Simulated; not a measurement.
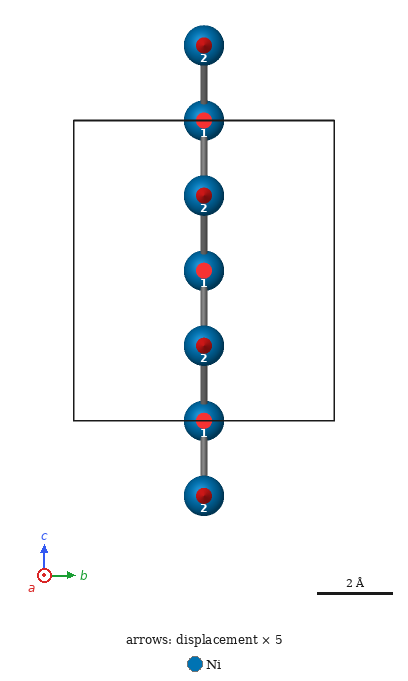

This is a relaxation of a wire of composition Ni. The starting structure is drawn; red arrows show the displacements (the part carried along by the change of the cell is left out), magnified 5 times.

The picture is a ball-and-stick view of the 2 repeat of the cell, with the vacuum cut short, seen along the a axis.

Case: zigzag chain of atoms.

Computed with DFT PBE, scalar-relativistic, plane waves, PAW. (plane-wave cutoff 420 eV; k-point mesh 1 × 1 × 16; occupations gaussian; smearing width 0.05 eV; collinear spin; cell relaxed at fixed a, b, alpha, beta, gamma; force threshold 0.01 eV/Å; at most 45 steps)

What happened in the run?

Answer. The largest moves relative to the structure's centre, 0.15 Å, are those of Ni1 and Ni2. Along the periodic axis the drawn cell goes c 8.061 → 6.790 Å (−15.8 %). Some distances before and after: Ni1–Ni2 2.253 → 2.141 Å. Among the angles between lasting bonds that change: Ni2–Ni1–Ni2 126.9° → 104.9°. Over 10 accepted moves (14 points after the start) the energy falls by 0.235 eV per cell of the calculation. The largest force component goes from 0.017 to 0.0017 eV/Å. The line search rejected the trial steps at points 2, 10, 11 of the run, counted from 0. At 1 point the geometry stayed and the basis and grid were re-selected for the new cell (energy shift of 3.0 meV per cell of the calculation at most each time). Cost: 37 s on 2 threads of AMD EPYC 9R45 96-Core Processor (Zen 5), on a shared host, peak memory 0.7 GiB.

Limits of the set-up: the k-point mesh may be coarse for a cell with partly filled bands.
